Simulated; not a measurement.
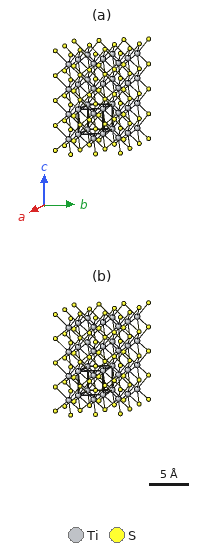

The structure of solid TiS (a generated structure, set up in P-6m2) before (top) and after (bottom) a relaxation, at one scale.

The picture is a ball-and-stick view of the cell of the calculation, repeated 2 × 2 × 3 with one cell outlined, seen slightly off an axis.

Case: Hf → Ti on all its sites, cell and atoms relaxed.

All numbers below come from DFT PBE, scalar-relativistic, plane waves, PAW.

Input file:
```yaml
crystal:
  lattice:
    - [3.2744024267, 0.0, 0.0]
    - [-1.6372012134, 2.8357156838, 0.0]
    - [0.0, 0.0, 3.325102818]
  atoms:
    - { symbol: Ti, position: [0.0, 0.0, 0.0] }
    - { symbol: S, position: [0.6666666667, 0.3333333333, 0.5] }
basis:
  ecutwfc: 420
kpoints:
  mp_grid: { grid: [12, 12, 12] }
hamiltonian:
  xc: pbe
scf:
  occupations: { method: gaussian, width: 0.1 }
output:
  forces: true
  stress: true
  eigenvalues: true
relax:
  adjacent_minimum: "off"
  f_tol: 0.01
  max_steps: 60
  cell: { stress_tol: 0.1 }
```

Run as
```bash
dft run input.yaml --threads 1 --pin off --max-ram 2560MiB --backend cpu --events-out ev --progress --plain --runs-dir out
```

### What changed between the two?

Over 3 accepted moves (4 points after the start) the energy falls by 32.6 meV per cell of the calculation. All forces vanish by symmetry, so only the cell relaxes. The pressure goes from −5.35 to −0.01 GPa. The SCF was repeated once at an unchanged geometry on a basis and grid sized afresh for the cell, which shifted the energy by 0.1 meV per cell of the calculation at most. No atom moves by more than 0.005 Å relative to the cell. Cell: a = b 3.274 → 3.268 Å (−0.2 %), c 3.325 → 3.219 Å (−3.2 %). Volume −3.6 %. Near-neighbour distances that change, for instance: Ti1–S2 2.518 → 2.480 Å. The space group stays P-6m2 (No. 187).

Timing: the PBE cell relaxation behind this (2 atoms in its input) needed 23 s on one thread of Intel Xeon Platinum 8488C (Sapphire Rapids), with a peak memory of 0.44 GiB. The host was shared, so the time is rough. The program was a development build.
